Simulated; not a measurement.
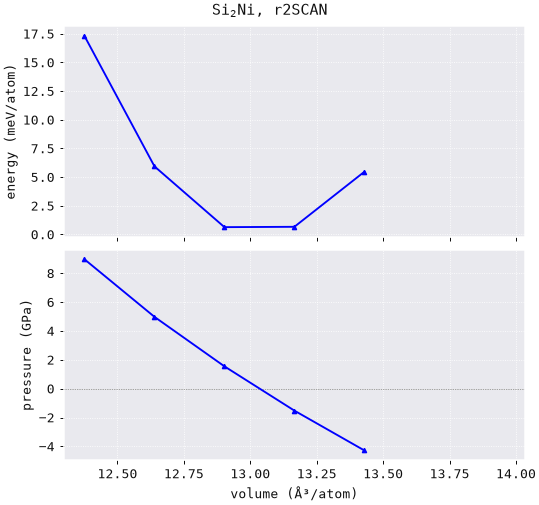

The figure shows the energy and pressure against volume for Si₂Ni, space group Fm-3m (No. 225).

Structure:
```
CELL_PARAMETERS angstrom
0.00000 2.70300 2.70300
2.70300 0.00000 2.70300
2.70300 2.70300 0.00000
ATOMIC_POSITIONS crystal
Ni 0.00000 0.00000 0.00000
Si 0.75000 0.75000 0.75000
Si 0.25000 0.25000 0.25000
```

How it was computed, with an electronic-structure code: plane-wave DFT, collinear spins; energies at scaled volumes of the given cell, shape and fractions fixed, counted from the fit's minimum, third-order Birch-Murnaghan fit. Level: r2SCAN, collinear spin.

- k mesh: 9×9×9
- occupations: Fermi–Dirac
- smearing width: 0.05 eV
- potentials: built-in PAW
- wave cutoff: 500 eV
- density cutoff: 2000 eV

The points at volume 13.69 Å³/atom and 13.96 Å³/atom are left out of the plot. What values does the calculation give there?

| volume (Å³/atom) | energy (meV/atom) | pressure (GPa) |
| --- | --- | --- |
| 13.69 | 14.61 | −6.80 |
| 13.96 | 27.70 | −9.09 |

Caveats: state may lie high.

Cost: the r2SCAN equation of state behind this (3 atoms in its input) took 54 s of wall time on 2 threads of Arm Neoverse V1. The host was shared, so the time is rough. The program was a development build.
